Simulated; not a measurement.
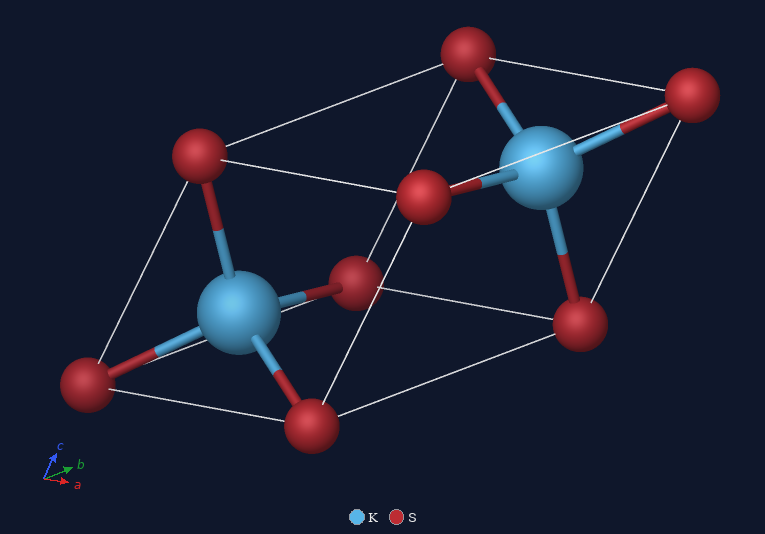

Crystal structure, ball-and-stick style, seen from a general direction. The frame is the simulation cell; atoms at its boundary are shown with their periodic copies.

The calculation's input:
```yaml
crystal:
  lattice:
    - [0.0, 3.7027186904, 3.7027186904]
    - [3.7027186904, 0.0, 3.7027186904]
    - [3.7027186904, 3.7027186904, 0.0]
  atoms:
    - { symbol: K, position: [0.25, 0.25, 0.25] }
    - { symbol: K, position: [0.75, 0.75, 0.75] }
    - { symbol: S, position: [0.0, 0.0, 0.0] }
kpoints:
  mp_grid: { grid: [4, 4, 4] }
hamiltonian:
  xc: pbe0
scf:
  occupations: { method: fixed }
gw:
  n_empty_bands: 556
  ecut_chi: 180
  qp_bands: [v2, c2]
  qp_kpoints: band_edges
  screening: { model: contour_deformation }
```

All computed values are from G0W0 on PBE0, plane waves, PAW. Settings: an energy cutoff of 420 eV, k-points on a 4×4×4 grid, no spin polarisation.

Q: Is it conducting or gapped at this level?

A: An insulator with a GW gap of 4.79 eV on the k-mesh; by the Kohn–Sham levels that the GW step starts from, with a gap of 4.01 eV, indirect; the smallest direct gap is 4.19 eV.

It goes back to a structure as deposited in the Crystallography Open Database. Earlier steps of the study may have refined or changed the cell and positions. It was run through an electronic-structure code as a DFT input.

The run behind this (3 atoms in its input) took 1.9 min of wall time on one NVIDIA H100 GPU, with 2 threads of AMD EPYC 7R13 (Zen 3). The host was shared, and the program was a development build.
